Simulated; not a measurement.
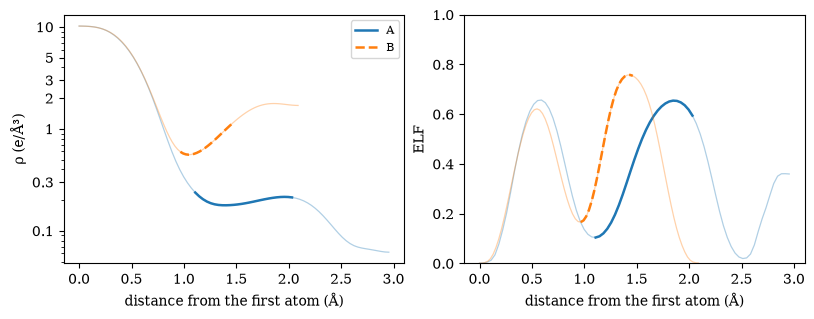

The picture shows: Ti15Al5C4 (slab). Valence charge density (pseudo) and electron localisation function along straight lines between neighbouring atoms. Thin, pale parts lie inside the atomic spheres.

Not relaxed (largest force component 0.5 eV/Å); computed without spin polarisation.

These are results of DFT PBE, scalar-relativistic, plane waves, PAW, not measurements.

In a PAW calculation such maps are meaningful between the atoms, not at the nuclei.

```yaml
crystal:
  lattice:
    - [5.90983, 0.00000, 0.00000]
    - [-2.95491, 5.11806, 0.00000]
    - [0.00000, 0.00000, 24.65071]
  atoms:
    - { symbol: Ti, position: [0.66667, 0.83333, 0.30425] }
    - { symbol: Ti, position: [0.16667, 0.33333, 0.30425] }
    - { symbol: Ti, position: [0.16667, 0.83333, 0.30425] }
    - { symbol: Al, position: [0.66667, 0.33333, 0.30425] }
    - { symbol: C, position: [0.00000, 0.00000, 0.35319] }
    - { symbol: Ti, position: [0.33333, 0.16667, 0.40213] }
    - { symbol: Ti, position: [0.83333, 0.66667, 0.40213] }
    - { symbol: Ti, position: [0.83333, 0.16667, 0.40213] }
    - { symbol: Al, position: [0.33333, 0.66667, 0.40213] }
    - { symbol: C, position: [0.66667, 0.33333, 0.45106] }
    - { symbol: Ti, position: [0.00000, 0.50000, 0.50000] }
    - { symbol: Ti, position: [0.50000, 0.00000, 0.50000] }
    - { symbol: Ti, position: [0.50000, 0.50000, 0.50000] }
    - { symbol: Al, position: [0.00000, 0.00000, 0.50000] }
    - { symbol: C, position: [0.33333, 0.66667, 0.54894] }
    - { symbol: Ti, position: [0.66667, 0.83333, 0.59787] }
    - { symbol: Ti, position: [0.16667, 0.33333, 0.59787] }
    - { symbol: Ti, position: [0.16667, 0.83333, 0.59787] }
    - { symbol: Al, position: [0.66667, 0.33333, 0.59787] }
    - { symbol: C, position: [0.00000, 0.00000, 0.64681] }
    - { symbol: Ti, position: [0.33333, 0.16667, 0.69575] }
    - { symbol: Ti, position: [0.83333, 0.66667, 0.69575] }
    - { symbol: Ti, position: [0.83333, 0.16667, 0.69575] }
    - { symbol: Al, position: [0.33333, 0.66667, 0.69575] }
```

Question: Which curve belongs to which contact (Ti–Al and Ti–C)? The first atom named is at distance zero.

Answer: Curve A: Ti–Al (2.95 Å): ρ is about 0.18 e/Å³ halfway; the ELF is about 0.40 at the midpoint. Curve B: Ti–C (2.09 Å): ρ is about 0.56 e/Å³ halfway; the ELF peaks at about 0.75 in the valence shell of C, 0.7 Å from its nucleus, and is about 0.20 at the midpoint.

The PBE single point behind this (24 atoms in its input) took 88 s of wall time on 2 threads of Intel Xeon at 2.5 GHz (Skylake/Cascade Lake), with a peak memory of 1.6 GiB. Command: `dft run input.yaml --threads 2 --pin off --max-ram 5120MiB --backend cpu --events-out ev --progress --plain --runs-dir out`. The host was shared, so the time is rough. The program was a development build.
